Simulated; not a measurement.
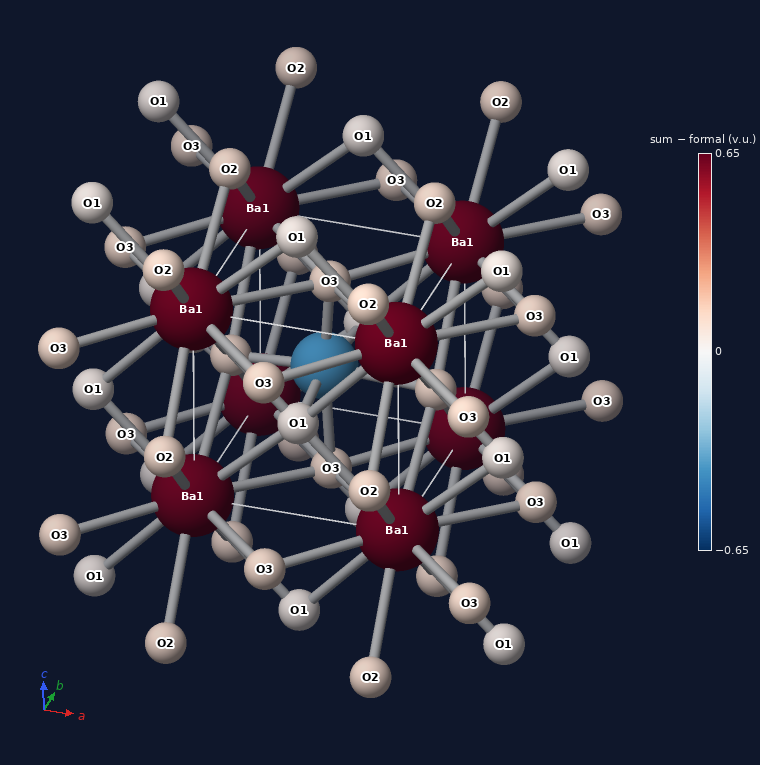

Atoms of BaTiO3 coloured by their computed bond-valence sum less the size of their formal valence (view from a free direction).

Bond valence s = exp((R0 − d)/b), R0 fitted to published crystal structures with b = 0.37 Å, summed over all anions within 5 Å; R0 in Å: Ba2+–O 2.279; Ti4+–O 1.801.

The cell is taken from the end point of a relaxation with DFT, PAW plane waves, r2scan.

```yaml
crystal:
  lattice:
    - [4.05195, 0.00000, 0.00000]
    - [0.00000, 3.96347, 0.00000]
    - [-0.02253, 0.00000, 4.05421]
  atoms:
    - { symbol: Ba, position: [0.99181, 0.00000, 0.00835] }
    - { symbol: Ti, position: [0.47630, 0.50000, 0.52400] }
    - { symbol: O, position: [0.50975, 0.00000, 0.49017] }
    - { symbol: O, position: [0.01986, 0.50000, 0.49382] }
    - { symbol: O, position: [0.50606, 0.50000, 0.97989] }
```

Site labels: Ba1 at 0.992, 0.000, 0.008; Ti1 at 0.476, 0.500, 0.524; O1 at 0.510, 0.000, 0.490; O2 at 0.020, 0.500, 0.494; O3 at 0.506, 0.500, 0.980.

Q: Which site departs most from its formal valence?

A: Ba1, whose sum is 2.63 against 2: by this sum it is overbonded.

Q: Give the sums of all sites.

A:
```json
{"site": "Ba1", "x, y, z": "0.992, 0.000, 0.008", "formal valence": "+2", "bond-valence sum": "2.63", "difference": "0.63"}
{"site": "Ti1", "x, y, z": "0.476, 0.500, 0.524", "formal valence": "+4", "bond-valence sum": "3.62", "difference": "-0.38"}
{"site": "O1", "x, y, z": "0.510, 0.000, 0.490", "formal valence": "−2", "bond-valence sum": "2.04", "difference": "0.04"}
{"site": "O2", "x, y, z": "0.020, 0.500, 0.494", "formal valence": "−2", "bond-valence sum": "2.10", "difference": "0.10"}
{"site": "O3", "x, y, z": "0.506, 0.500, 0.980", "formal valence": "−2", "bond-valence sum": "2.10", "difference": "0.10"}
```

Q: Is the structure strained by this measure?

A: The global instability index (root mean square of the differences over all atoms) is 0.34 v.u.: above 0.2, which by the usual rule of thumb marks a strained structure, or a parameter that doesn't suit the bond.

Timing: the run behind this (10 atoms in its input) needed 6.9 min of wall time on 2 threads of Arm Neoverse V1, with a peak memory of 0.78 GiB. Launch command: `dft run input.yaml --threads 2 --pin off --max-ram 2560MiB --backend cpu --events-out ev --progress --plain --runs-dir out`. The host was shared, and the program was a development build.
